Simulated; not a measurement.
Take the following structure.

```cif
data_structure
_symmetry_space_group_name_H-M 'P 1'
_symmetry_Int_Tables_number 1
_cell_length_a 4.0986
_cell_length_b 4.0986
_cell_length_c 9.6642
_cell_angle_alpha 90.000
_cell_angle_beta 90.000
_cell_angle_gamma 120.000
_cell_volume 140.59
loop_
_atom_site_label
_atom_site_type_symbol
_atom_site_fract_x
_atom_site_fract_y
_atom_site_fract_z
_atom_site_occupancy
Al1 Al 0.00000 0.00000 0.55620 1
Al2 Al 0.00000 0.00000 0.04067 1
Al3 Al 0.33333 0.66667 0.73740 1
Al4 Al 0.33333 0.66667 0.22188 1
Al5 Al 0.66667 0.33333 0.89051 1
Al6 Al 0.66667 0.33333 0.37499 1
Cu1 Cu 0.33333 0.66667 0.99041 1
Cu2 Cu 0.33333 0.66667 0.47489 1
Cu3 Cu 0.66667 0.33333 0.63750 1
Cu4 Cu 0.66667 0.33333 0.12198 1
```

What does this file describe?

Formula: Al3Cu2. The structure has P3m1 (No. 156) symmetry and a primitive hexagonal lattice. In the cell are 6 Al, 4 Cu, which makes 2 formula units. Numbers of contacts at bonding distance: Al 6 to 11 (mean 8.3) and Cu 8. Some metal-metal contacts may not be counted.

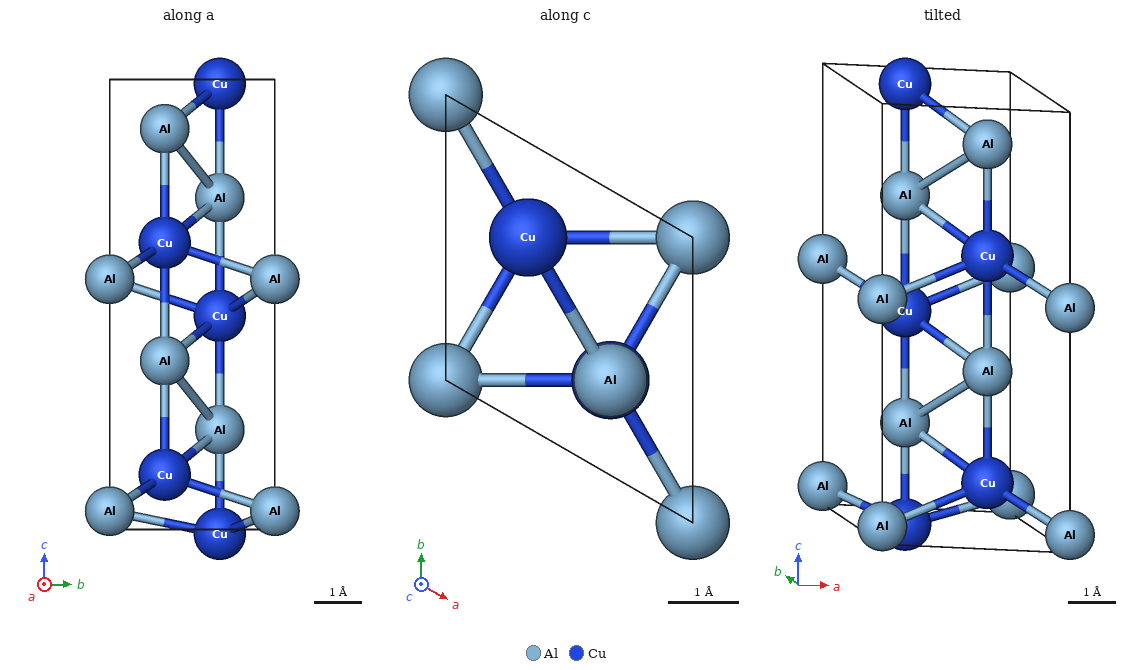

The crystal in a ball-and-stick representation, seen along the a axis, along the c axis and slightly off an axis. One conventional unit cell is framed, with atoms on its boundary repeated.

Source of the structure: a structure listed in the Materials Project. The crystal was then opened or pressed together across a cut. It was the input of a calculation with the program.

At this level of theory the run's own cell isn't at rest (compressed, at 5 GPa and forces up to 2.1 eV/Å), so its distances can differ from those at equilibrium, the more so the softer the solid.

Run time: the PBEsol single point behind this (10 atoms in its input) needed 20 s of wall time on 2 threads of Intel Xeon 6975P-C (Granite Rapids), with a peak memory of 0.8 GiB. The command was `dft run input.yaml --threads 2 --pin off --max-ram 5120MiB --backend cpu --events-out ev --progress --plain --runs-dir out`. The host was shared, so the time is rough. The program was a development build.
